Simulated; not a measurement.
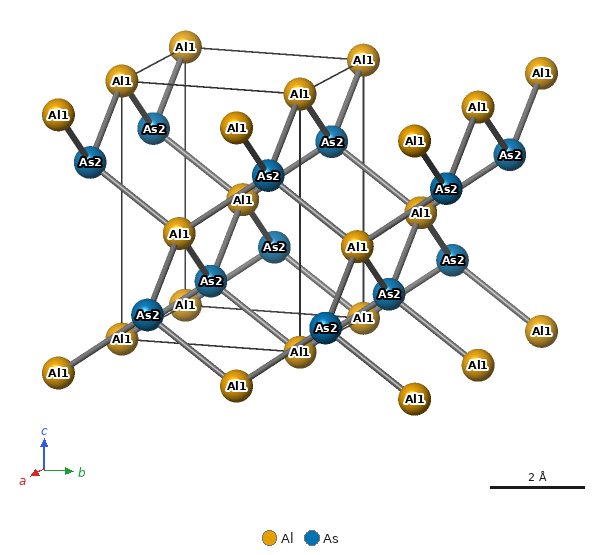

**Figure 1.** The structure as given in the input (ball-and-stick view of the cell 2 times as large as that of the calculation, set on its symmetry axes, repeated 2 × 2 × 1, seen slightly off an axis; atoms are numbered from 1 in the order of the input).

# AlAs: a failed or faulty run and its cure

System: AlAs (Imm2, 2 atoms in the cell).
Method of the first run: DFT, PBE, all-electron LAPW.

The structure derives from an entry of the Crystallography Open Database. Text and figures count atoms from 1; the logs count them from 0 in places.

## Input file, the first run
```yaml
crystal:
  lattice:
    - [0.056608, 2.8304, 2.8304]
    - [2.8304, 0.056608, 2.8304]
    - [2.887008, 2.887008, 0.0]
  atoms:
    - { symbol: Al, position: [0.0, 0.0, 0.0] }
    - { symbol: As, position: [0.75, 0.75, 0.75] }
kpoints:
  mp_grid: { grid: [10, 10, 10] }
scf:
  max_iter: 100
hamiltonian:
  xc: pbe
  pseudopotentials: { kind: all_electron, lapw: { basis_error: 0.0005 } }
output:
  forces: true
  stress: true
  eigenvalues: true
```

Launched with:
```bash
dft run input.yaml --threads 1 --pin off --max-ram 2048MiB --backend cpu --events-out ev --progress --plain --runs-dir out
```

Hardware: 1 thread of Arm Neoverse V2, 24 GiB of memory available, shared host.

## Output (the first run)
```
Error: YAML parse error: `scf.occupations.method` is required: fixed only where the cell keeps a band gap throughout the run, explicit beside scf.occupations.values (under evaluate: without them), else a smearing such as fermi_dirac (scf.occupations.width is optional; its entry in the input reference gives the default)
```

What went wrong, and how is the input to be mended?

A setting was made wrong on purpose: no occupation method (`scf.occupations`). The program refused the input: “YAML parse error: `scf.occupations.method` is required: fixed only where the cell keeps a band gap throughout the run, explicit beside scf.occupations.values (under evaluate: without them), else a smearing such as fermi_dirac (scf.occupations.width is optional; its entry in the input reference gives the default)”

A run of the same system that converges differs from this input as follows (lines with − go, lines with + come):
```diff
-  max_iter: 100
+  occupations: { method: fermi_dirac, width: 0.05 }
```

## Output, shortened to warnings, some set-up lines, iterations and results (the second run)
```
Basis set: ecut = 290.94295122879873 eV, 531 PW (Γ), exchange–correlation at level 2
Symmetry: 4 space group operations
k-points: 171 of 1000 (time reversal used)
Initial density: superposition of atomic densities (chi_scale 0.1, normalization cell, long waves kept (reshape's long-wave potential 0.00 eV rms))
[...]
SCF iter   1: F=—  HF=-68132.612085 eV  |F-HF|=—  |Δ(HF+E_count)|=         —  Δρ=3.62e-2  dr2=8.90e-1  ethr=2.61e-3  ⟨swp⟩=2.0  Hψ=23447  notcnv=0
SCF iter   2: F=—  HF=-68132.404634 eV  |F-HF|=—  |Δ(HF+E_count)|=   2.07e-1  Δρ=1.33e-2  dr2=7.43e-2  ethr=2.18e-4  ⟨swp⟩=2.0  Hψ=18087  notcnv=0
SCF iter   3: F=—  HF=-68132.398236 eV  |F-HF|=—  |Δ(HF+E_count)|=   6.40e-3  Δρ=4.45e-3  dr2=9.95e-3  ethr=2.18e-4  ⟨swp⟩=2.0  Hψ=10542  notcnv=0
SCF iter   4: F=—  HF=-68132.397443 eV  |F-HF|=—  |Δ(HF+E_count)|=         —  Δρ=7.26e-4  dr2=1.36e-4  ethr=2.93e-5  ⟨swp⟩=2.0  Hψ=9952  notcnv=0
SCF iter   5: F=—  HF=-68132.397333 eV  |F-HF|=—  |Δ(HF+E_count)|=   1.10e-4  Δρ=1.91e-4  dr2=1.20e-5  ethr=3.99e-7  ⟨swp⟩=3.0  Hψ=10306  notcnv=0
SCF iter   6: F=—  HF=-68132.397350 eV  |F-HF|=—  |Δ(HF+E_count)|=   1.69e-5  Δρ=3.10e-5  dr2=2.63e-7  ethr=3.53e-8  ⟨swp⟩=3.0  Hψ=10471  notcnv=0
SCF iter   7: F=-68132.397351 eV  HF=-68132.397351 eV  |F-HF|=2.58e-8  |Δ(HF+E_count)|=   6.45e-7  Δρ=6.00e-6  dr2=1.44e-8  ethr=7.75e-10  ⟨swp⟩=3.0  Hψ=10544  notcnv=0
SCF 1 converged in 7 iterations: F = -68132.397351 eV  dr2 = 1.44e-8
SCF converged after 7 iterations
Free energy (F): -68132.397351 eV
Harris-Foulkes:  -68132.397351 eV  (|F-HF|=2.58e-8)
Internal energy: -68132.397351 eV  (E = F + TS)
E sigma→0 (E₀):  -68132.397351 eV
Entropy (-TS):   -0.000000 eV (-0.000 meV/atom)
Fermi energy:    8.106463 eV
--- Per-component energies (eV) ---
  E_band       = -1854.338950
  E_kinetic    = 69520.774893
  E_xc         = -2789.741239
  E_electrostatic = -134863.431005  (all electrons and nuclei)
  E_smearing   = -0.000000  (= −TS)
  E_closure    = 0.000000  (closes the sum)
  E_atoms      = -68123.041837  (free atoms, spherical and without spin; not in F)
  Σ components = -68132.397351   (vs F -68132.397351, Δ=0.00e0)
  Basis errors (estimates in eV, not in F): energy 2.3e-4 per atom: plane waves 2.0e-4 (1.2e-4 summed), levels above the bands 6.6e-56, relativity 1.2e-8, radial functions 2.3e-5, core shells 4.7e-11; eigenvalues (radial functions only) 3.1e-7; not estimated: angular momenta, meshes, grids; target …
--- Forces (eV/Å), atoms counted from 1 ---
  atom   1  Al    -0.00000000    -0.00000000    -0.33487470
  atom   2  As     0.00000000     0.00000000     0.33484366
  max |Σ_I F_I| component: 3.10e-5 eV/Å
--- Stress (GPa, compression-positive) ---
        2.743299      -3.153111       0.000000
       -3.153111       2.743299      -0.000000
        0.000000      -0.000000       2.698912
  P = ⅓ Tr σ = 2.7285 GPa (27.285 kbar)
```

## The two runs side by side

| quantity | the first run | the second run |
| --- | --- | --- |
| outcome | refused | converged |
| free energy per atom (eV) | – | −34066.1987 |
| pressure (GPa) | – | 2.73 |
| volume per atom (Å³) | – | 22.67 |
| largest force (eV/Å) | – | 0.335 |
| SCF iterations | – | 7 |
| irreducible k-points | – | 171 |
| plane waves at Γ | – | 531 |
